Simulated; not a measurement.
System: TaO$_{2}$F, space group P4/mmm, 4 atoms in the cell, relaxed with r2SCAN; a = 3.855 Å, c = 4.065 Å (tetragonal axes). Starting point: PBE, built-in PAW set, no spin polarisation, no spin-orbit coupling, 4×4×4 k mesh, 420 eV cutoff, fixed occupations. Many-body step: G0W0 with empty bands 180, screening cutoff 120 eV and frequency treatment contour deformation.

In PBE the smallest gap over these k points is 1.61 eV, with direct gaps of 2.55 eV at Γ, 2.96 eV at Z and 5.53 eV at A.

What does G0W0 give?

Over the k points that were corrected, the smallest gap goes from 1.61 eV in PBE (A to Γ) to 2.90 eV in G0W0 (A to Γ), a change of +1.29 eV (+81 %). Counted from the valence top, the lowest empty level moves by +1.29 eV at Γ, +1.28 eV at Z and +1.50 eV at A; over the 8 points that were corrected the shifts run from +1.27 to +1.53 eV: a spread of 0.26 eV on a mean of 1.38 eV, so one scissor shift describes this level only roughly. The top filled level also moves against the valence top, by −0.18 eV at (0.00, 0.25, 0.00). Down to 3.4 eV under the top, the filled levels drop by about 0.08 eV more for each eV of depth, so the valence band is stretched by about 8 %.

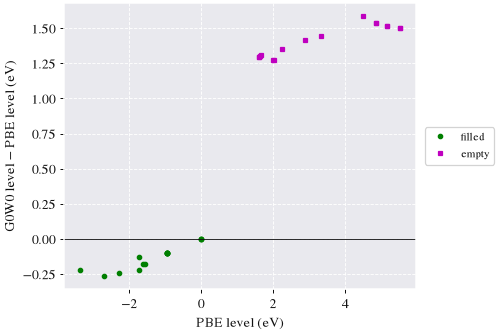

Change of each level from PBE to G0W0 against its PBE energy, both sets counted from their own valence top.

| k point | PBE direct gap (eV) | G0W0 direct gap (eV) |
| --- | --- | --- |
| Γ | 2.55 | 3.95 |
| Z | 2.96 | 4.34 |
| A | 5.53 | 7.03 |

Spin-orbit coupling is left out, which matters for Ta. The k mesh is thin for GW. The cell comes from a database of computed structures, and whether it is the stable form of this composition wasn't checked. Bands, cutoffs and mesh are finite, so these values aren't at the basis limit.

Run time: the run behind this (4 atoms in its input) took 28 s of wall time on 2 threads of Intel Xeon 6975P-C (Granite Rapids). Command: `dft run input.yaml --threads 2 --pin off --max-ram 2211MiB --backend cpu --events-out ev --progress --plain --runs-dir out`. The host was shared, and the program was a development build.
